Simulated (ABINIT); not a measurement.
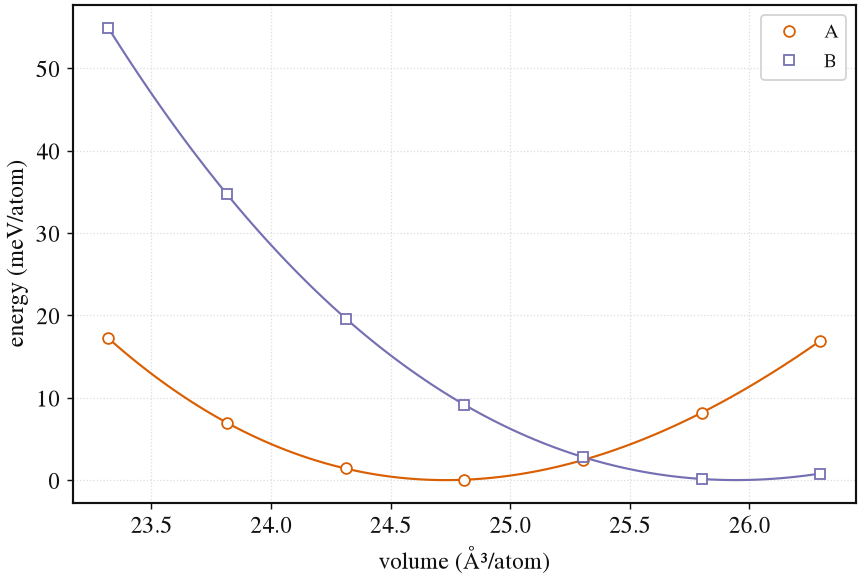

The figure compares two calculations of the energy against volume, each curve from its own zero. The first is for CdS, space group F-43m (No. 216).

The cell holds 2 atoms.

Computed with ABINIT 10.8.3: plane-wave DFT, no spin polarisation; energies at scaled volumes of the given cell, shape and fractions fixed, counted from the fit's minimum, third-order Birch-Murnaghan fit. Level: PW91.

- k mesh: 8×8×8
- occupations: Fermi–Dirac
- smearing width: 0.05 eV
- potentials: JTH PAW PBE v2.0
- wave cutoff: 707.5 eV
- program settings: ecut fine grid 1306.15 eV

In the second, the level changes from PW91 to PBEsol.

Q: Which of A and B is the second calculation, and what did the change do?

A: A. The equilibrium volume falls from 25.94 to 24.73 Å³/atom (−4.7 %) and the bulk modulus rises from 54.3 to 61.4 GPa (+13 %).

For both, limits of the calculation: pressures at fixed basis lie under the slope of the energies.

V0 and the bulk modulus come from third-order Birch–Murnaghan fits.

Wall-clock times with 2 atoms in the input: PW91 equation of state, 2.5 min; PBEsol equation of state, 3.7 min. They ran on one thread of Intel Xeon 6975P-C (Granite Rapids). Launch command: `abinit run.abi > log 2>&1`. This isn't a like-for-like benchmark. The hosts were shared with other jobs, which can slow a run.
